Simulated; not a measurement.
# TiS: 7 runs along one coordinate

System: TiS (P-6m2, 2 atoms in the cell).
Method: DFT PBEsol, scalar-relativistic, plane waves, PAW, no spin polarisation.

The 7 runs differ only in the geometry, by a strain of the cell at fixed fractional positions. Against run 4, the strain is εzz = η. The structure derives from a Materials Project entry.

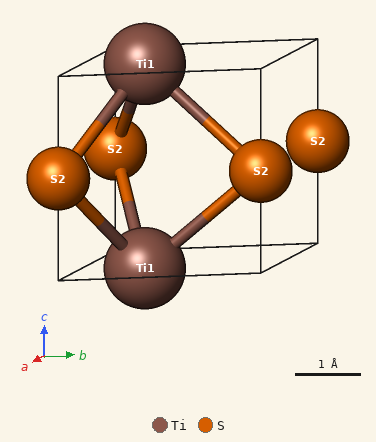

Figure 1. The structure of run 4 (ball-and-stick view of the cell of the calculation, seen slightly off an axis; atoms are numbered from 1 in the order of the input).

## Input of run 4
```yaml
crystal:
  lattice:
    - [3.2205088243, 0.0, 0.0]
    - [-1.6102544122, 2.789042455, 0.0]
    - [0.0, 0.0, 3.185469443]
  atoms:
    - { symbol: Ti, position: [0.6666666667, 0.3333333333, 0.0] }
    - { symbol: S, position: [0.0, 0.0, 0.5] }
basis:
  ecutwfc: 420
kpoints:
  mp_grid: { grid: [15, 15, 14] }
hamiltonian:
  xc: pbesol
scf:
  occupations: { method: gaussian, width: 0.1 }
output:
  forces: true
  stress: true
  eigenvalues: true
```

Lattice vectors (Å) and fractional positions of run 4:
```
   3.220509    0.000000    0.000000
  -1.610254    2.789042    0.000000
   0.000000    0.000000    3.185469
Ti  0.666667  0.333333  0.000000
S   0.000000  0.000000  0.500000
```

Run 3 differs from it as follows:
```diff
-    - [0.0, 0.0, 3.185469443]
+    - [0.0, 0.0, 3.1217600541]
```

## Results, with one run withheld

| run | strain parameter η (%) | free energy per atom, from the lowest run given (meV) | pressure (GPa) |
| --- | --- | --- | --- |
| 1 | −6.0000 | 64.58 | 13.48 |
| 2 | −4.0000 | 27.48 | 8.42 |
| 3 | −2.0000 | ? | ? |
| 4 | 0.0000 | 0.00 | 0.00 |
| 5 | 2.0000 | 6.09 | −3.48 |
| 6 | 4.0000 | 23.44 | −6.54 |
| 7 | 6.0000 | 50.83 | −9.21 |

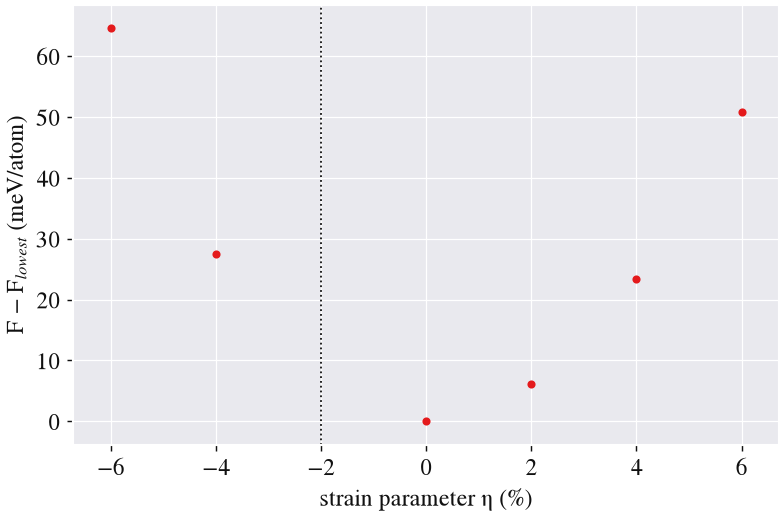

Figure 2. Free energy per atom of the runs given; the dotted line marks run 3.

Estimate the energy of run 3 from the others.

A cubic polynomial in the coordinate, fitted to the 6 runs given, misses them by at most 0.11 meV per atom. With x = η − 0.3333, it reads F = 0.074315 + 1.0693 x + 1.5724 x² − 0.032124 x³ (meV per atom). At run 3 it gives 6.55 meV per atom, and the run itself gives 6.59. The fit has its minimum at η = −0.0033 %.

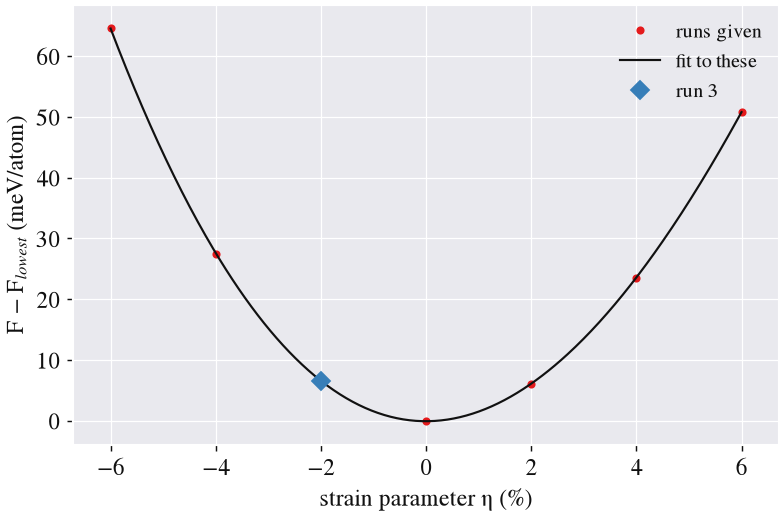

Figure 3. The fit and the withheld run.

## Output, shortened to warnings, some set-up lines, iterations and results (run 3)
```
Basis set: ecut = 420 eV, 539 PW (Γ), exchange–correlation on 48×48×48 points (8 copies of the dense FFT grid, shifted against one another)
Symmetry: 12 space group operations
k-points: 216 of 3150 (time reversal used)
Initial density: superposition of atomic densities (neutral atoms: chi_scale 0, normalization atom), corrected by the library's trained network
[...]
SCF iter   1: F=—  HF=-3362.077641 eV  |F-HF|=—  |Δ(HF+E_count)|=         —  Δρ=9.86e-3  dr2=2.38e-2  ethr=1.77e-3  ⟨swp⟩=5.0  Hψ=14993  notcnv=0
SCF iter   2: F=—  HF=-3362.071430 eV  |F-HF|=—  |Δ(HF+E_count)|=   6.21e-3  Δρ=5.10e-3  dr2=7.00e-3  ethr=1.32e-4  ⟨swp⟩=2.0  Hψ=5407  notcnv=0
SCF iter   3: F=—  HF=-3362.069530 eV  |F-HF|=—  |Δ(HF+E_count)|=   1.90e-3  Δρ=5.05e-4  dr2=4.04e-5  ethr=3.89e-5  ⟨swp⟩=2.3  Hψ=4473  notcnv=0
SCF iter   4: F=—  HF=-3362.069539 eV  |F-HF|=—  |Δ(HF+E_count)|=   8.39e-6  Δρ=8.50e-5  dr2=2.29e-6  ethr=2.25e-7  ⟨swp⟩=2.5  Hψ=4465  notcnv=0
SCF iter   5: F=-3362.069539 eV  HF=-3362.069539 eV  |F-HF|=7.56e-9  |Δ(HF+E_count)|=   1.35e-7  Δρ=1.32e-5  dr2=3.04e-8  ethr=1.27e-8  ⟨swp⟩=2.0  Hψ=3703  notcnv=0
SCF iter   6: F=-3362.069539 eV  HF=-3362.069539 eV  |F-HF|=8.76e-10  |Δ(HF+E_count)|=   4.70e-9  Δρ=2.33e-6  dr2=1.20e-9  ethr=1.69e-10  ⟨swp⟩=2.1  Hψ=9324  notcnv=0
SCF 1 converged in 6 iterations: F = -3362.069539 eV  dr2 = 1.20e-9
SCF converged after 6 iterations
Free energy (F): -3362.069539 eV
Harris-Foulkes:  -3362.069539 eV  (|F-HF|=8.76e-10)
Internal energy: -3362.067896 eV  (E = F + TS)
E sigma→0 (E₀):  -3362.068718 eV
Entropy (-TS):   -0.001642 eV (-0.821 meV/atom)
Fermi energy:    14.382985 eV
--- Per-component energies (eV) ---
  E_band       = -114.375389
  E_kinetic    = 386.375873
  E_local      = -893.447598  (includes V_loc(G=0)·N_el)
  E_nonlocal   = 37.352986
  E_hartree    = 372.495298
  E_xc         = -196.409586
  E_vxc        = -213.708785  (∫ρ·V_xc dr)
  E_paw        = -1607.063647  (= ΣΔE_a)
  E_vpaw       = -175.938642  (= ΣTr[D̂ρ^β])
  E_aug_tail   = 0.000126  (compensation charges beyond the density's cutoff)
  E_ewald      = -1461.572681
  E_core_change = 0.201334  (= ΣΔE_core)
  E_smearing   = -0.001642  (= −TS)
  E_closure    = -0.000000  (closes the sum)
  Σ components = -3362.069539   (vs F -3362.069539, Δ=0.00e0)
--- Forces (eV/Å), atoms counted from 1 ---
  atom   1  Ti     0.00000000    -0.00000000     0.00000000
  atom   2  S      0.00000000    -0.00000000     0.00000000
  max |Σ_I F_I| component: 1.39e-16 eV/Å
--- Stress (GPa, compression-positive) ---
        2.150740       0.000000       0.000000
       -0.000000       2.150740       0.000000
        0.000000       0.000000       7.534812
  P = ⅓ Tr σ = 3.9454 GPa (39.454 kbar)
```

Cost: 7 timed runs behind this (PBEsol single point; inputs of 2 atoms) took 4.8 to 7.9 s of wall time each (median 5.8 s), on one thread (processor not recorded). The program was a development build.
